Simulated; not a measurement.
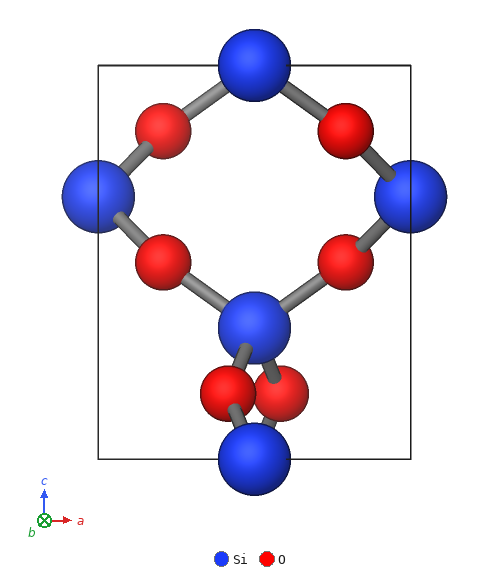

Structure drawing (ball-and-stick), viewed along the b axis. The frame is the conventional unit cell; atoms at its boundary are shown with their periodic copies.

The lattice constants are a = 4.997 Å, b = 4.997 Å, c = 5.457 Å, α = 90.00°, β = 90.00°, γ = 120.00°.

The composition is SiO2.

> What does the coordination shell of Si look like?

Four O in a tetrahedral arrangement at about 1.6 Å.

> What are the neighbours of O?

Each O has two Si in a bent arrangement at about 1.6 Å.

> Describe the bonded network.

The bonds build a three-dimensional framework.

The starting point was a measured structure from the Crystallography Open Database. Earlier steps of the study, as a rule a relaxation of our own, may have changed the cell and positions, so they can lie some per cent off the listed ones. It was run through an electronic-structure code as a DFT input.

At this level of theory the run's own cell isn't at rest (compressed, at 10 GPa), so its distances can differ from those at equilibrium, the more so the softer the solid.

Timing: a run of the PBEsol single point behind this (9 atoms in its input) took 4 s of wall time on 2 threads of Arm Neoverse V1, with a peak memory of 0.34 GiB. Command: `dft run input.yaml --threads 2 --pin off --max-ram 5120MiB --backend cpu --events-out ev --progress --plain --runs-dir out`. The host was shared, and the program was a development build.
